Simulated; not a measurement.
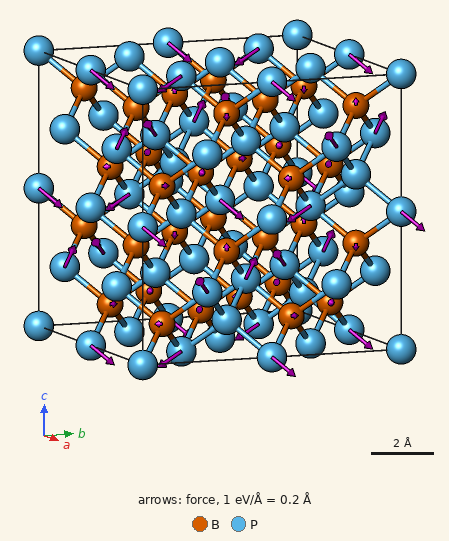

Starting geometry of a defect cell of composition B8P9 with the computed forces as purple arrows. Style: ball-and-stick. Shown: the conventional cell (4 times the calculation's cell) (origin shifted), slightly off an axis. Lengths and directions refer to the drawn axes.

Case: P interstitial, charge +0, atoms relaxed at the host's cell.

The calculation used an electronic-structure code, DFT PBE, scalar-relativistic, plane waves, PAW.

Input
```yaml
crystal:
  lattice:
    - [0.0, 4.5481928018, -4.5481928018]
    - [4.5481928018, 4.5481928018, 0.0]
    - [4.5481928018, 0.0, -4.5481928018]
  atoms:
    - { symbol: B, position: [0.5, 0.5, 0.0], spin: 0.091 }
    - { symbol: B, position: [0.5, 0.0, 0.0], spin: 0.091 }
    - { symbol: B, position: [1.0, 0.5, 0.0], spin: 0.091 }
    - { symbol: B, position: [1.0, 0.0, 0.0] }
    - { symbol: B, position: [0.5, 0.5, 0.5] }
    - { symbol: B, position: [0.5, 0.0, 0.5], spin: 0.091 }
    - { symbol: B, position: [1.0, 0.5, 0.5], spin: 0.091 }
    - { symbol: B, position: [1.0, 0.0, 0.5], spin: 0.091 }
    - { symbol: P, position: [0.375, 0.375, 0.375] }
    - { symbol: P, position: [0.375, 0.875, 0.375] }
    - { symbol: P, position: [0.875, 0.375, 0.375] }
    - { symbol: P, position: [0.875, 0.875, 0.375], spin: 0.091 }
    - { symbol: P, position: [0.375, 0.375, 0.875] }
    - { symbol: P, position: [0.375, 0.875, 0.875], spin: 0.091 }
    - { symbol: P, position: [0.875, 0.375, 0.875], spin: 0.091 }
    - { symbol: P, position: [0.875, 0.875, 0.875], spin: 0.091 }
    - { symbol: P, position: [0.75, 0.75, 0.75], spin: 0.091 }
  host:
    lattice:
      - [0.0, 2.2740964009, 2.2740964009]
      - [2.2740964009, 0.0, 2.2740964009]
      - [2.2740964009, 2.2740964009, 0.0]
    atoms:
      - { symbol: B, position: [0.0, 0.0, 0.0] }
      - { symbol: P, position: [0.25, 0.25, 0.25] }
basis:
  ecutwfc: 420
  xc_grid: 2
kpoints:
  mp_grid: { grid: [4, 4, 4], shift: [0.0, 0.0, 0.0] }
hamiltonian:
  xc: pbe
scf:
  occupations: { method: gaussian, width: 0.01 }
output:
  forces: true
  stress: false
  eigenvalues: true
  populations: true
  charged_corrections:
    defect_position: [0.75, 0.75, 0.75]
    epsilon: [[9.2563, 0.0, 0.0], [0.0, 9.2563, 0.0], [0.0, 0.0, 9.2563]]
magnetization:
  spin_polarized: true
relax:
  adjacent_minimum: "off"
  f_tol: 0.025
  max_steps: 45
```

Command:
```bash
dft run input.yaml --threads 4 --pin off --max-ram 8192MiB --backend cpu --events-out ev --progress --plain --runs-dir out
```

Q: What follows when this structure is relaxed?

A: It isn't relaxed: the largest force vector, on P atoms, is 5.26 eV/Å. The atoms end up moving mostly along the starting forces (cosine between the two patterns 1.00). The largest moves, 0.15 Å, are those of P12, P14, P15 and P16. P16 goes along [1 1 −1]. By element the largest moves are P 0.15 Å, B 0.04 Å. The cell doesn't change. Some distances before and after: P12–P17 1.969 → 2.123 Å, B4–P12 1.969 → 1.815 Å, B1–P14 1.969 → 2.046 Å, B1–P13 1.969 → 1.949 Å. Bond angles that change, for instance: P14–B1–P15 109.5° → 115.9°, B1–P14–B2 109.5° → 106.1°, B1–P14–B4 109.5° → 112.7°. The energy falls by 1.705 eV per cell of the calculation in 4 geometry steps. The largest force component goes from 3 to 0.022 eV/Å. The program noted that the starting moments weren't kept. The run took 13 s on 4 threads of Intel(R) Xeon(R) 6975P-C (Granite Rapids), with other jobs on the host, peak memory 0.65 GiB.

Limits of the set-up: the periodic images lie only 6.4 Å apart, so the values are limited by the cell's size.
